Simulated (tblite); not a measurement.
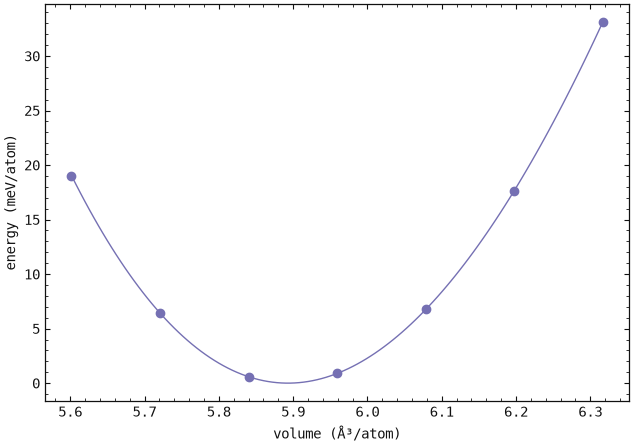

The figure shows the energy against volume for BN, space group F-43m (No. 216).

Structure:
```yaml
crystal:
  lattice:
    - [0.00000, 1.81300, 1.81300]
    - [1.81300, 0.00000, 1.81300]
    - [1.81300, 1.81300, 0.00000]
  atoms:
    - { symbol: N, position: [0.25000, 0.25000, 0.25000] }
    - { symbol: B, position: [0.00000, 0.00000, 0.00000] }
```

How it was computed, with tblite 0.8.0: tight-binding or semiempirical theory, no spin polarisation; energies at scaled volumes of the given cell, shape and fractions fixed, counted from the fit's minimum, third-order Birch-Murnaghan fit. Level: GFN1-xTB.

```
         setting                                   value
          k mesh                                   1×1×1
     occupations                             Fermi–Dirac
  smearing width                                 0.05 eV
      potentials  the method's own minimal valence basis
program settings                         supercell 4,4,4
```

This calculation gives: equilibrium volume 5.89 Å³/atom and bulk modulus 390 GPa.

Now B is replaced by Ru on all its sites, which gives RuN in the same structure. What happens?

The equilibrium volume rises from 5.89 to 11.63 Å³/atom (+97 %) and the bulk modulus falls from 390 to 194 GPa (−50 %).

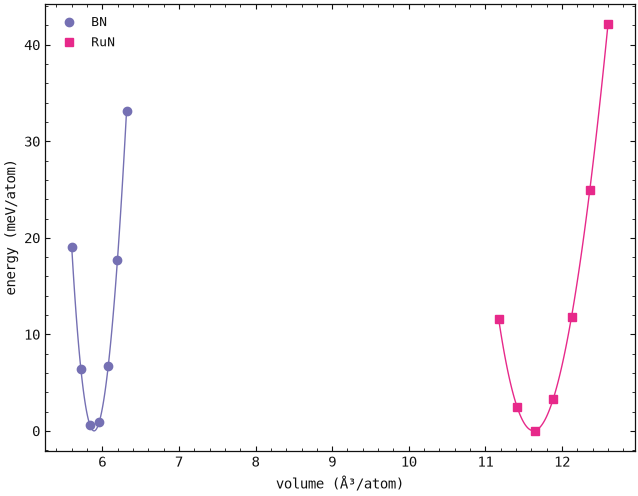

The two results together.

For both, limits of the calculation: gamma point supercell.

V0 and the bulk modulus come from third-order Birch–Murnaghan fits.

Time and hardware: 16 timed runs behind this took 3 to 54 s of wall time each (median 7.5 s), on one thread of Arm Neoverse V2. The hosts were shared with other jobs, which can slow a run.
